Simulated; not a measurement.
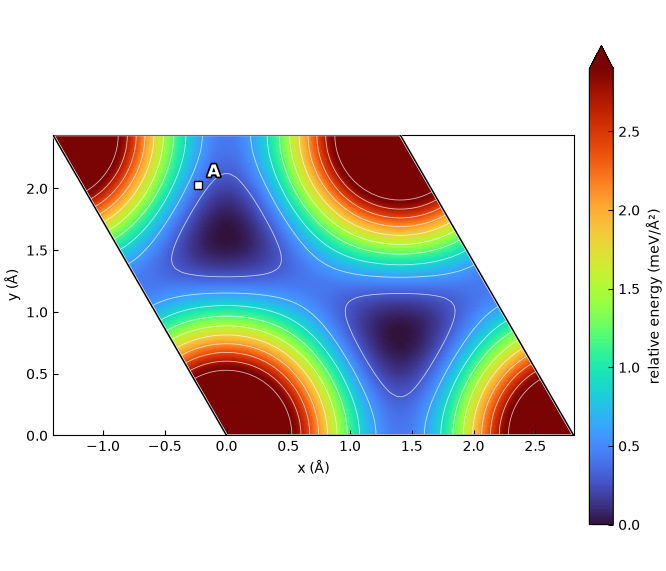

A bilayer of two NiO₂ sheets (1T type), the upper one turned by 180 degrees about the normal (6 atoms in the cell). The upper layer of a bilayer is slid over the lower one; relaxed at each slide: nothing; the origin of the map has O4 above O3; the distance between the facing planes is held at 2.80 Å. Places are given modulo a cell vector. The map is drawn in real space over the plane of the slide. The grid has 6 × 6 points; 7 points were computed and 29 follow by symmetry. Energies are in meV/Å², from the lowest grid point. At a held distance the lowest stacking need not be the one that binds best once the distance relaxes. Method: DFT PBE+D3(BJ), scalar-relativistic, plane waves, PAW. Settings: cutoff 420 eV, k-mesh 12×12×1, gaussian smearing 0.05 eV, no spin polarisation.

Drawn: a smooth colour map with a few white contour lines, the outline of one cell of the plane, one colour for all values above the top of the scale, the point A. Between grid points the surface is interpolated.

Q: Is A at rest? If not, where is it pushed?

A: A, at (2/6, 5/6) of the cell vectors, is not a stationary point. The computed force is 0.014 eV/Å in the plane, pointing down and right in the picture (components 0.012 and −0.007 eV/Å, for the cell of 6.84 Å², or 2 meV/Å² for each Å).

Cost: the run behind this (6 atoms in its input) took 5.1 min of wall time on one thread of Intel Xeon Platinum 8259CL (Skylake/Cascade Lake). Launch command: `dft run input.yaml --threads 1 --pin off --max-ram 3072MiB --backend cpu --events-out ev --progress --plain --runs-dir out`. The host was shared, and the program was a development build.
